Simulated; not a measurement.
# Pt$_{6}$H: single-point calculation (part 2 of 2)

The same run, continued: Pt$_{6}$H (slab, 14 atoms in the cell); DFT PBE, scalar-relativistic, plane waves, PAW, PAW set soft_1, no spin polarisation; cutoff 420 eV, 6×6×1 k-mesh, Gaussian smearing of 0.1 eV. The structure derives from an entry of the Crystallography Open Database.

Output, continued
```
  k-point 1: bands = ["-95.3649", "-95.2775", "-95.2677", "-95.2440", "-95.1549", "-95.1455", "-94.8893", "-94.8592", "-94.8291", "-94.8213", "-94.8111", "-94.8014", "-49.6343", "-49.6115", "-49.5946", "-49.5756", "-49.5062", "-49.4619", "-49.4464", "-49.4155", "-49.4120", "-49.3882", "-49.3704", "-49.3691", "-49.3536", "-49.3313", "-49.3119", "-49.2956", "-49.2462", "-49.2394", "-49.2205", "-49.1504", "-49.1151", "-49.0707", "-49.0508", "-49.0324", "-49.0314", "-49.0232", "-49.0206", "-48.9729", "-48.9699", "-48.9506", "-48.8034", "-48.7745", "-48.7347", "-48.7222", "-48.7180", "-48.7035", "-7.0389", "-5.3663", "-3.6636", "-3.3124", "-3.1463", "-2.9896", "-2.9770", "-2.8464", "-2.7761", "-2.7462", "-2.4177", "-2.3630", "-2.3576", "-2.2060", "-2.1417", "-2.1079", "-0.9525", "-0.9085", "-0.7404", "-0.5513", "-0.4916", "-0.4753", "-0.4445", "-0.3816", "-0.2660", "-0.1008", "-0.0211", "0.0551", "0.1086", "0.1122", "0.2249", "0.2569", "0.3886", "0.5570", "0.5863", "0.7448", "1.3200", "1.3650", "1.4543", "1.5159", "1.5881", "1.6600", "1.7102", "1.7455", "2.0118", "2.2646", "2.3767", "2.3838", "2.5374", "2.5967", "2.6217", "2.7230", "2.7386", "2.7995", "2.8849", "2.9733", "3.0031", "3.0043", "3.0488", "3.0692", "3.2405", "3.3060", "3.3299", "3.3733", "3.6455", "3.9836", "4.7631", "4.7926", "5.2471", "5.5106", "5.9552", "6.7456", "6.9227", "7.3857", "7.9197", "8.3297", "8.4550", "8.7990", "8.9797", "9.0663", "9.1444", "9.2996", "10.0405"]
  k-point 2: bands = ["-95.3646", "-95.2772", "-95.2677", "-95.2446", "-95.1548", "-95.1455", "-94.8889", "-94.8587", "-94.8301", "-94.8213", "-94.8112", "-94.8014", "-49.6114", "-49.5893", "-49.5621", "-49.5381", "-49.5000", "-49.4466", "-49.4335", "-49.4243", "-49.4212", "-49.4006", "-49.3787", "-49.3588", "-49.3556", "-49.3511", "-49.3303", "-49.3080", "-49.2282", "-49.2031", "-49.1803", "-49.1709", "-49.1099", "-49.0823", "-49.0690", "-49.0557", "-49.0506", "-49.0438", "-49.0245", "-49.0159", "-48.9764", "-48.9621", "-48.8014", "-48.7734", "-48.7368", "-48.7221", "-48.7181", "-48.7034", "-6.9315", "-4.7763", "-3.3474", "-3.0855", "-2.7548", "-2.6140", "-2.5313", "-2.5155", "-2.3818", "-2.3630", "-2.2332", "-2.0719", "-2.0550", "-1.8467", "-1.6249", "-1.5459", "-0.9610", "-0.9473", "-0.8738", "-0.7887", "-0.6937", "-0.5121", "-0.4691", "-0.4080", "-0.3655", "-0.2127", "-0.2076", "-0.0487", "0.1226", "0.2101", "0.3136", "0.3424", "0.4101", "0.4337", "0.4590", "0.6294", "0.7978", "0.8970", "0.9239", "1.0825", "1.0850", "1.1845", "1.2365", "1.3060", "1.4024", "1.4588", "1.6190", "1.6261", "1.9479", "2.0475", "2.0504", "2.1821", "2.2897", "2.3158", "2.3575", "2.4901", "2.5771", "2.6520", "2.7626", "2.9118", "2.9934", "3.1025", "3.1300", "3.2655", "3.3004", "4.2898", "5.0423", "5.1603", "5.5762", "5.7260", "5.9496", "6.9575", "7.5288", "7.9503", "8.3951", "8.8564", "9.2298", "9.3427", "9.3717", "9.6831", "9.9167", "10.0380", "10.4795"]
  k-point 12: bands = ["-95.3645", "-95.2730", "-95.2723", "-95.2443", "-95.1503", "-95.1501", "-94.8882", "-94.8598", "-94.8259", "-94.8250", "-94.8080", "-94.8046", "-49.5787", "-49.5596", "-49.5475", "-49.5177", "-49.4729", "-49.4572", "-49.4453", "-49.4333", "-49.4171", "-49.4124", "-49.4026", "-49.3860", "-49.3675", "-49.3608", "-49.3445", "-49.3226", "-49.2050", "-49.1776", "-49.1514", "-49.1214", "-49.1041", "-49.0952", "-49.0795", "-49.0684", "-49.0647", "-49.0398", "-49.0373", "-49.0262", "-49.0079", "-48.9833", "-48.7991", "-48.7759", "-48.7299", "-48.7280", "-48.7132", "-48.7082", "-6.7884", "-4.2672", "-3.4745", "-2.7846", "-2.6796", "-2.4741", "-2.2844", "-2.2331", "-2.0863", "-2.0683", "-2.0110", "-1.8524", "-1.6458", "-1.6023", "-1.4024", "-1.3328", "-1.1918", "-1.0611", "-0.9943", "-0.9620", "-0.8719", "-0.7177", "-0.6506", "-0.5427", "-0.4714", "-0.2408", "-0.1848", "-0.0274", "-0.0079", "0.0288", "0.0616", "0.1336", "0.1828", "0.2703", "0.3865", "0.4703", "0.5516", "0.6446", "0.6838", "0.7555", "0.8540", "1.0020", "1.2459", "1.2726", "1.3844", "1.4313", "1.4691", "1.5855", "1.6547", "1.7428", "1.9056", "2.0267", "2.1586", "2.3013", "2.3831", "2.4890", "2.5869", "2.6464", "2.7375", "2.8078", "2.8822", "2.9565", "3.0598", "3.1120", "3.4186", "3.7933", "4.1740", "4.6055", "5.4736", "6.2541", "6.6451", "7.3168", "7.8241", "8.1627", "8.6420", "8.9179", "9.1696", "9.5012", "9.8430", "9.8769", "9.9913", "10.2236", "10.6417"]
```

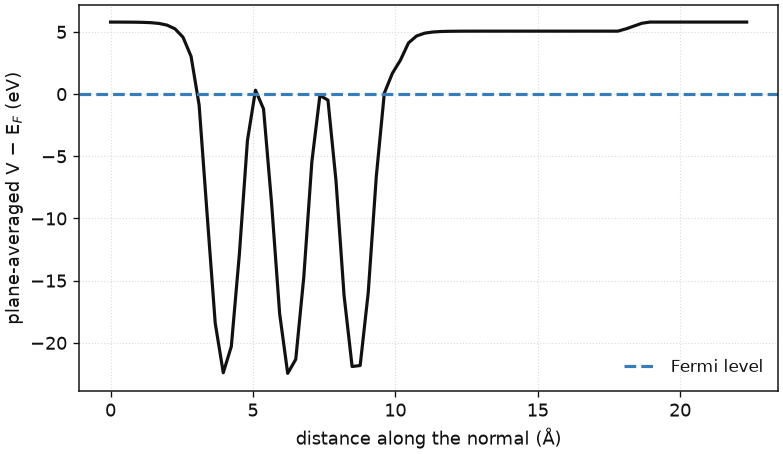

Fig. 1: Plane average of the electrostatic potential energy of an electron across the cell, from the Fermi level. The vacuum level lies 5.05 eV above the Fermi level on the upper side and 5.78 eV on the lower.

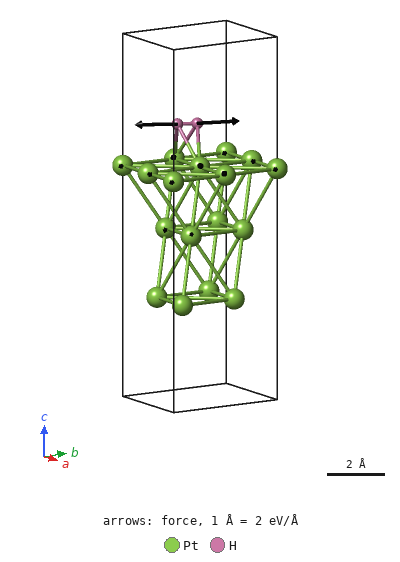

Fig. 2: Forces on the atoms as black arrows (ball-and-stick view of the cell of the calculation, with the vacuum cut short, seen slightly off an axis); the smallest are left out. The largest act on H13 (3.24 eV/Å); H14 (3.22 eV/Å). Atoms are counted from 1 in the order of the input and aren't labelled in the picture. The geometry is not a stationary point of this energy.

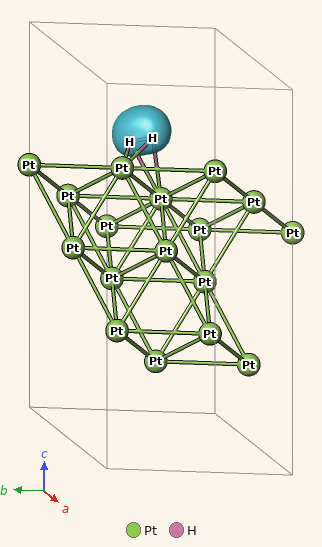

Fig. 3: Isosurface of the electron localisation function at 0.75 (cyan), seen at an oblique angle. Core shells and regions of very low density are left out. Sticks mark near contacts. Profiles from the grid: H–H (0.75 Å): the ELF is about 1 at the midpoint; a covalent bond by its length. Pt–H (2.02 Å): the ELF climbs to about 1 towards the hydrogen, as it does in any bond to H. The plotted fields are those of the smooth pseudo-waves, so they aren't physical inside the PAW spheres.

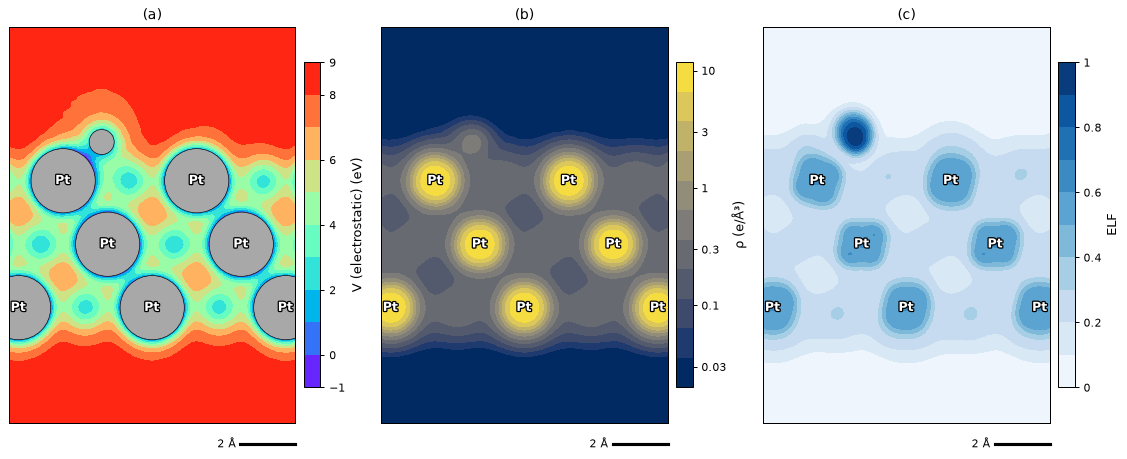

Fig. 4: (a) electrostatic potential (local pseudopotential plus Hartree) felt by an electron; (b) valence pseudo-density; (c) ELF on the (110) plane of the calculation cell, a cut from vacuum to vacuum. Grey discs, where drawn, cover atomic cores. Atoms in the plane: Pt. Pt–Pt (2.82 Å): the density is about 0.35 e/Å³ at the midpoint; the ELF is about 0.25 at the midpoint (no localised pair between them). The density dies away to nearly zero in the vacuum. The strong features right at Pt lie inside the PAW spheres (semicore, d or f shells) and say nothing about bonding.

The run was set up as follows.

Input file
```yaml
crystal:
  lattice:
    - [5.6143281343, 0.0, 0.0]
    - [-2.8071640672, 4.8621507895, 0.0]
    - [0.0, 0.0, 22.6192653717]
  atoms:
    - { symbol: Pt, position: [0.3333333333, 0.1666666667, 0.1768404028] }
    - { symbol: Pt, position: [0.3333333333, 0.6666666667, 0.1768404028] }
    - { symbol: Pt, position: [0.8333333333, 0.1666666667, 0.1768404028] }
    - { symbol: Pt, position: [0.8333333333, 0.6666666667, 0.1768404028] }
    - { symbol: Pt, position: [0.1666666667, 0.3333333333, 0.2789526245] }
    - { symbol: Pt, position: [0.1666666667, 0.8333333333, 0.2789526245] }
    - { symbol: Pt, position: [0.6666666667, 0.3333333333, 0.2789526245] }
    - { symbol: Pt, position: [0.6666666667, 0.8333333333, 0.2789526245] }
    - { symbol: Pt, position: [0.0, 0.0, 0.3810585901] }
    - { symbol: Pt, position: [0.0, 0.5, 0.3810585901] }
    - { symbol: Pt, position: [0.5, 0.0, 0.3810585901] }
    - { symbol: Pt, position: [0.5, 0.5, 0.3810585901] }
    - { symbol: H, position: [0.2114368192, 0.4228736384, 0.4433948321] }
    - { symbol: H, position: [0.2885631808, 0.5771263616, 0.4433948321] }
basis:
  ecutwfc: 420
kpoints:
  mp_grid: { grid: [6, 6, 1] }
hamiltonian:
  xc: pbe
  pseudopotentials: { kind: paw, paw: { folder: soft_1 } }
scf:
  occupations: { method: gaussian, width: 0.1 }
output:
  forces: true
  eigenvalues: true
  write_density: true
  write_potential: true
  elf: true
  volumetric_format: npy
efield:
  axis: 3
  dipole_correction: true
  ramp_width: 0.04
```

Run as:
```bash
dft run input.yaml --threads 4 --pin off --max-ram 12288MiB --backend cpu --events-out ev --progress --plain --runs-dir out
```

Summary

- outcome: converged
- electrons treated: 218
- free energy: −150322.5934 eV
- work function, top face: 5.05 eV
- work function, bottom face: 5.78 eV
- Fermi energy: 3.049 eV
- gap on the k-point mesh: none (metallic)
- work function (upper face): 5.05 eV
- largest force (length of the vector): 3.235 eV/Å
- hardware: 4 threads of Arm Neoverse N1, 98 GiB of memory available, shared host
- wall time: 81 s (CPU time 5.1 min)
- peak memory: 2 GiB

Notes

Warnings of the run: the exchange-correlation potential is rough where the density is thin. Spin–orbit coupling is left out, which matters for Pt.
